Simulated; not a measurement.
# Geometry relaxation, with input and output: Si (part 2 of 2)

The same run, continued: Si (slab, 6 atoms in the cell); DFT PBE+D3(BJ), scalar-relativistic, plane waves, PAW, PAW set soft_1, no spin polarisation; cutoff 420 eV, 8×6×1 k-mesh, Gaussian smearing of 0.05 eV. The structure derives from an entry of the Crystallography Open Database. The input holds or restrains some coordinates.

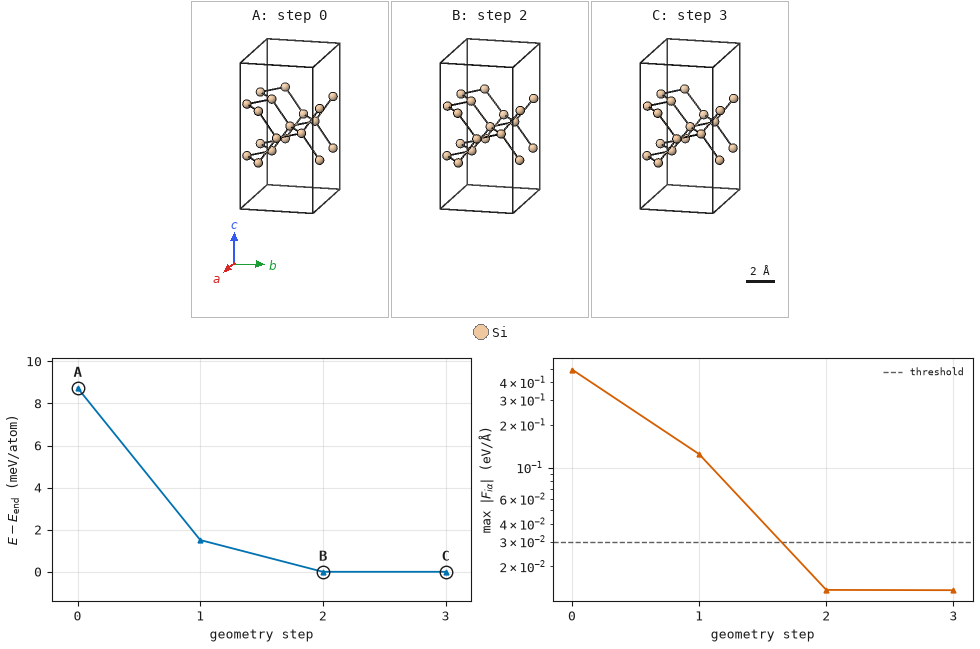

Fig. 1: Frames of the restrained relaxation (ball-and-stick view of the 2 × 1 repeat of the cell, with the vacuum cut short, seen slightly off an axis) above the curves, on which the letters mark them (the first geometry is step 0 here and step 1 in the log).

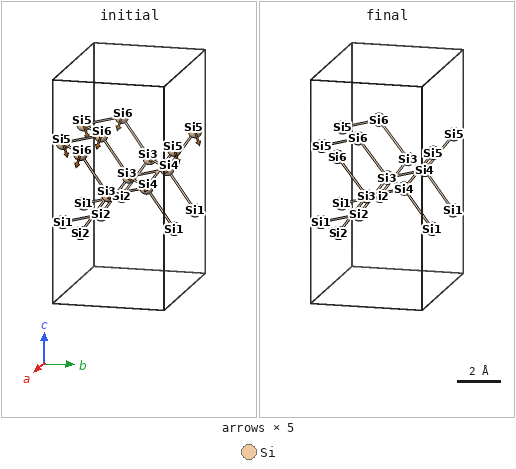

Fig. 2: Before (left) and after (right) the restrained relaxation, at one scale (ball-and-stick view of the 2 × 1 repeat of the cell, with the vacuum cut short, seen slightly off an axis). The orange arrows give the displacements, magnified 5 times. The largest moves, 0.15 Å, are those of Si5 and Si6. The cell stays as it was. Distances before and after: Si5–Si6 2.347 → 2.295 Å, Si3–Si6 2.347 → 2.311 Å, Si1–Si4 2.347 → 2.319 Å. Among the angles that change: Si2–Si3–Si6 109.5° → 105.6°, Si6–Si5–Si6 109.5° → 113.3°. Over 3 geometry steps the energy falls by 8.7 meV per atom. The largest force component left free by the constraints goes from 0.49 to 0.014 eV/Å. (Atoms are counted from 1 in the order of the input.)

```
SCF converged after 3 iterations
Free energy (F): -3812.232957 eV
Harris-Foulkes:  -3812.232957 eV  (|F-HF|=3.97e-9)
Internal energy: -3812.224415 eV  (E = F + TS)
E sigma→0 (E₀):  -3812.228686 eV
Entropy (-TS):   -0.008542 eV (-1.424 meV/atom)
Fermi energy:    -1.244219 eV
Dipole field:    D = 0.001557 V/Å  (p = 0.003188 e·Å, saw-weighted, corrected)
Work function:   Φ+ = 4.7624 eV   Φ− = 4.7902 eV
Levels:          The Fermi level and band energies are counted from a zero that moves with the ramp; work functions are not
--- Per-component energies (eV) ---
  E_band       = -141.431598
  E_kinetic    = 237.293166
  E_local      = -3708.615856  (includes V_loc(G=0)·N_el)
  E_nonlocal   = 137.877753
  E_hartree    = 1740.453950
  E_xc         = -334.761420
  E_vxc        = -280.710227  (∫ρ·V_xc dr)
  E_paw        = -3068.050973  (= ΣΔE_a)
  E_vpaw       = -8.179790  (= ΣTr[D̂ρ^β])
  E_aug_tail   = 0.000243  (compensation charges beyond the density's cutoff)
  E_efield     = 0.000002  (sawtooth field / dipole correction)
  E_vefield    = 0.002445  (∫n·V_field dr)
  E_ewald      = 1185.098730
  E_disp       = -1.520010  (pairwise vdW)
  E_smearing   = -0.008542  (= −TS)
  E_closure    = -0.000000  (closes the sum)
  Σ components = -3812.232957   (vs F -3812.232957, Δ=0.00e0)
--- Forces (eV/Å), atoms counted from 1 ---
  atom   1  Si     0.00000000     0.54861203    -0.00442818
  atom   2  Si     0.00000000    -0.54861203    -0.00442818
  atom   3  Si     0.00000000     0.00437652     0.01109227
  atom   4  Si     0.00000000    -0.00437652     0.01109227
  atom   5  Si     0.00000000    -0.01360038    -0.00669051
  atom   6  Si     0.00000000     0.01360038    -0.00669051
  max |Σ_I F_I| component: 5.28e-5 eV/Å
--- Band table (eV; the first three rows and the last of 20) ---
  k-point 0: bands = ["-12.6582", "-10.8232", "-9.3591", "-8.3188", "-5.7612", "-4.5447", "-4.4455", "-3.7330", "-2.4725", "-1.9836", "-1.6564", "-1.5414", "-0.9809", "-0.0494", "0.8499", "1.3650", "1.8479", "2.0221"]
  k-point 1: bands = ["-12.5428", "-10.7849", "-9.9999", "-7.6636", "-6.2549", "-4.3976", "-3.9825", "-3.6361", "-2.4593", "-2.2178", "-1.7970", "-1.7758", "-0.6030", "0.1020", "0.4888", "1.3393", "1.6758", "2.1541"]
  k-point 2: bands = ["-12.2005", "-10.9116", "-10.6635", "-6.8541", "-6.7950", "-4.4959", "-3.3533", "-3.2816", "-2.4920", "-2.4285", "-2.2295", "-1.2604", "-0.9727", "-0.1367", "0.5392", "1.2284", "1.6942", "2.4962"]
  k-point 19: bands = ["-10.2846", "-10.2846", "-8.5097", "-8.5097", "-8.0157", "-8.0157", "-4.3650", "-4.3650", "-3.7623", "-3.7623", "-1.8282", "-1.8282", "-0.5562", "-0.5562", "2.1783", "2.1783", "2.8911", "2.8911"]
--- Relaxed structure (4 steps of the walk, 4 accepted, 0 SCFs on fresh bases) ---
  F+E_penalty+E_count = -3812.23295672 eV   max|allowed force component| = 1.360e-2 eV/Å
  atoms:
    - { symbol: Si, position: [0.5000000000000001, 0.0, 0.3925231236000001] }
    - { symbol: Si, position: [0.0, 0.25, 0.3925231236000001] }
    - { symbol: Si, position: [5.652169570589305e-35, 0.5038841153971132, 0.49717638608826953] }
    - { symbol: Si, position: [0.5000000000000001, 0.7461158846028869, 0.49717638608826953] }
    - { symbol: Si, position: [0.5000000000000001, 0.008603407818594904, 0.5993130013351169] }
    - { symbol: Si, position: [0.0, 0.2413965921814051, 0.5993130013351169] }
```

## Trajectory as extended XYZ (Å, eV, eV/Å), 4 frames, from step=1 to step=4
```
6
Lattice="3.8333 0.0000 0.0000 0.0000 5.4212 0.0000 0.0000 0.0000 17.8333" Properties=species:S:1:pos:R:3:forces:R:3 step=1 energy=-3812.18052
Si    1.9167    0.0000    7.0000    0.0000   0.4933   0.2066
Si    0.0000    1.3553    7.0000    0.0000  -0.4933   0.2066
Si    0.0000    2.7106    8.9167    0.0000  -0.0588   0.0000
Si    1.9167    4.0659    8.9167    0.0000   0.0588   0.0000
Si    1.9167    0.0000   10.8333    0.0000   0.4933  -0.2065
Si    0.0000    1.3553   10.8333    0.0000  -0.4933  -0.2065
6
Lattice="3.8333 0.0000 0.0000 0.0000 5.4212 0.0000 0.0000 0.0000 17.8333" Properties=species:S:1:pos:R:3:forces:R:3 step=2 energy=-3812.22390
Si    1.9167    0.0000    7.0000    0.0000   0.5404   0.0652
Si    0.0000    1.3553    7.0000    0.0000  -0.5404   0.0652
Si    0.0000    2.7172    8.8875    0.0000   0.0457   0.0479
Si    1.9167    4.0592    8.8875    0.0000  -0.0457   0.0479
Si    1.9167    0.0315   10.7551    0.0000   0.1244  -0.1127
Si    0.0000    1.3238   10.7551    0.0000  -0.1244  -0.1127
6
Lattice="3.8333 0.0000 0.0000 0.0000 5.4212 0.0000 0.0000 0.0000 17.8333" Properties=species:S:1:pos:R:3:forces:R:3 step=3 energy=-3812.23296
Si    1.9167    0.0000    7.0000    0.0000   0.5485  -0.0044
Si    0.0000    1.3553    7.0000    0.0000  -0.5485  -0.0044
Si    0.0000    2.7316    8.8663    0.0000   0.0044   0.0110
Si    1.9167    4.0448    8.8663    0.0000  -0.0044   0.0110
Si    1.9167    0.0466   10.6878    0.0000  -0.0137  -0.0068
Si    0.0000    1.3087   10.6878    0.0000   0.0137  -0.0068
6
Lattice="3.8333 0.0000 0.0000 0.0000 5.4212 0.0000 0.0000 0.0000 17.8333" Properties=species:S:1:pos:R:3:forces:R:3 step=4 energy=-3812.23296
Si    1.9167    0.0000    7.0000    0.0000   0.5486  -0.0044
Si    0.0000    1.3553    7.0000    0.0000  -0.5486  -0.0044
Si    0.0000    2.7316    8.8663    0.0000   0.0044   0.0111
Si    1.9167    4.0448    8.8663    0.0000  -0.0044   0.0111
Si    1.9167    0.0466   10.6878    0.0000  -0.0136  -0.0067
Si    0.0000    1.3087   10.6878    0.0000   0.0136  -0.0067
```

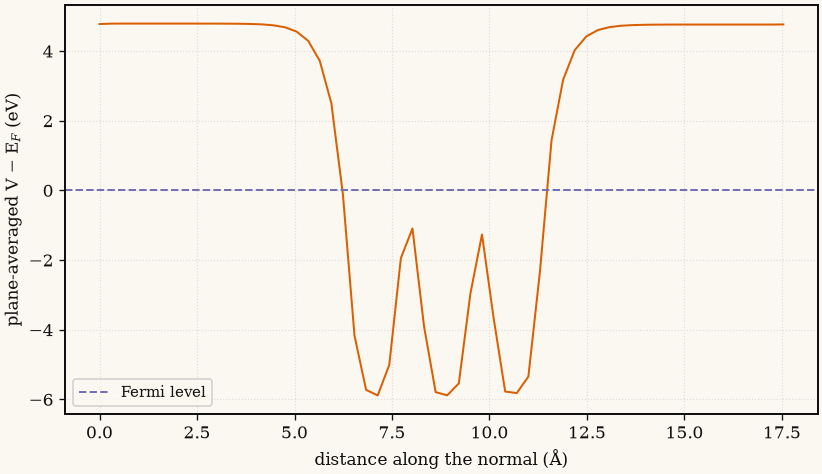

Fig. 3: Plane average of the electrostatic potential energy of an electron across the cell, from the Fermi level. The vacuum level lies 4.76 eV above the Fermi level on the upper side and 4.79 eV on the lower.

The run was set up as follows.

## Input file
```yaml
crystal:
  lattice:
    - [3.8333442767, 0.0, 0.0]
    - [0.0, 5.4211674654, 0.0]
    - [0.0, 0.0, 17.8333442767]
  atoms:
    - { symbol: Si, position: [0.5, 0.0, 0.3925231236] }
    - { symbol: Si, position: [0.0, 0.25, 0.3925231236] }
    - { symbol: Si, position: [0.0, 0.5, 0.5] }
    - { symbol: Si, position: [0.5, 0.75, 0.5] }
    - { symbol: Si, position: [0.5, 0.0, 0.6074768764] }
    - { symbol: Si, position: [0.0, 0.25, 0.6074768764] }
basis:
  ecutwfc: 420
kpoints:
  mp_grid: { grid: [8, 6, 1] }
hamiltonian:
  xc: pbe
  pseudopotentials: { kind: paw, paw: { folder: soft_1 } }
  dispersion: d3bj
scf:
  occupations: { method: gaussian, width: 0.05 }
output:
  forces: true
  eigenvalues: true
relax:
  adjacent_minimum: "off"
  f_tol: 0.03
  max_steps: 50
  constraints: [{ sites: [0, 1] }]
efield:
  axis: 3
  dipole_correction: true
  ramp_width: 0.04
```

Launch command:
```bash
dft run input.yaml --threads 2 --pin off --max-ram 6144MiB --backend cpu --events-out ev --progress --plain --runs-dir out
```

## Summary

| quantity | value |
| --- | --- |
| outcome | converged under the restraints of the input |
| electrons treated | 24 |
| free energy | −3812.2330 eV |
| work function, top face | 4.76 eV |
| work function, bottom face | 4.79 eV |
| Fermi energy | −1.244 eV |
| gap on the k-point mesh | none (metallic) |
| final volume | 370.60 Å³ |
| work function (upper face) | 4.76 eV |
| largest force (length of the vector) at the end, held atoms and coordinates included | 0.549 eV/Å |
| hardware | 2 threads of Arm Neoverse V2, 24 GiB of memory available, shared host |
| wall time | 21 s (CPU time 42 s) |
| peak memory | 0.51 GiB |
